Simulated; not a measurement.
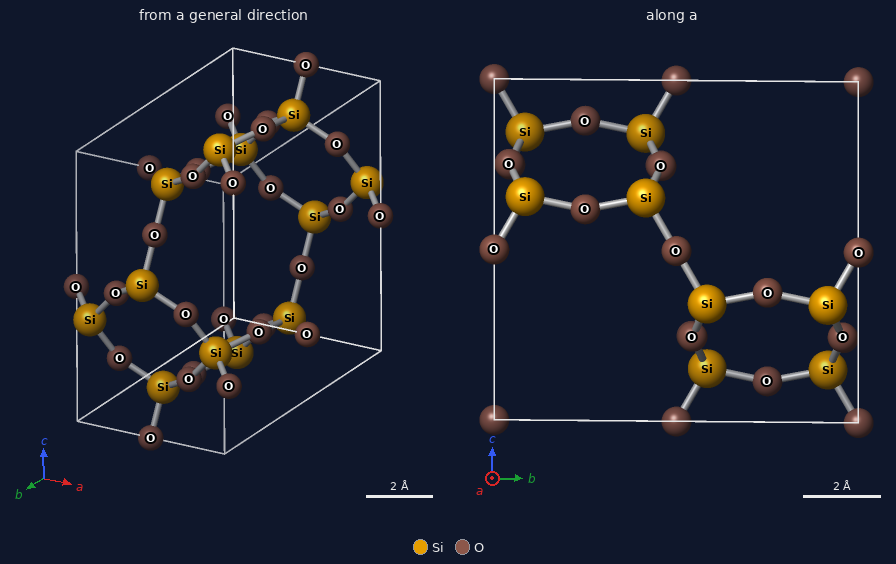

View from a general direction and along the a axis, drawn as a ball-and-stick model. The drawn cell (a repeat of the simulation cell) is drawn as a box.

Lattice: a = 5.237 Å, b = 9.519 Å, c = 8.909 Å, α = 90.49°, β = 90.27°, γ = 89.71°.

Bonds shown: O–Si up to 2.05 Å (cut-off distances).

The composition is SiO$_{2}$.

Q: Describe the coordination of O.

A: Two Si at about 1.6 Å.

Q: How many neighbours does Si have, and of what kind?

A: Each Si has four O in a tetrahedral arrangement at about 1.6 Å.

Q: What extended units do the bonds make?

A: The bonds build a three-dimensional framework.

Provenance: a structure listed in the Materials Project. Later steps of the study changed the cell or its atoms. The atoms were relaxed in a fixed cell with DFT LDA, scalar-relativistic, plane waves, PAW.

Timing: the LDA relaxation behind this (12 atoms in its input) needed 4.9 min of wall time on 2 threads of Intel Xeon at 2.5 GHz (Skylake/Cascade Lake), with a peak memory of 1 GiB. The host was shared, and the program was a development build.
